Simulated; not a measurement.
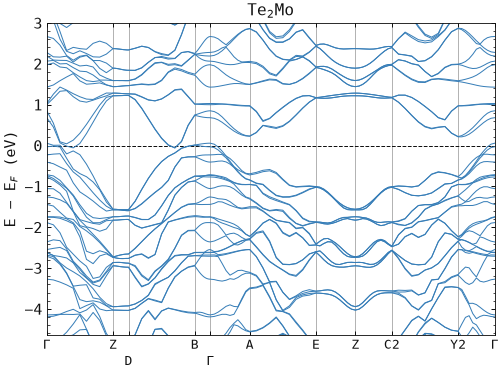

Band structure. Energies are counted from the Fermi level. The path runs straight from each named point to the next.

System: Te2Mo, space group P2_1/m (No. 11), 12 atoms in the cell.

Level of theory: DFT r2SCAN, scalar-relativistic, plane waves, PAW, no spin polarisation, 6×10×4 k mesh, 500 eV cutoff.

### Is there a gap at the Fermi level?

A metal: bands cross the Fermi level along this path.

### By band count a gap could open at this filling. What closes it?

The last band that the electron count would fill rises to 0.06 eV above the Fermi level at Γ, leaving holes there, and the next band dips to 0.06 eV below it between D and B, holding electrons: an overlap of 0.12 eV.

The r2SCAN single point behind this (12 atoms in its input) took 5.4 min of wall time on 2 threads of Intel Xeon 6975P-C (Granite Rapids), with a peak memory of 4.3 GiB. The host was shared, and the program was a development build.
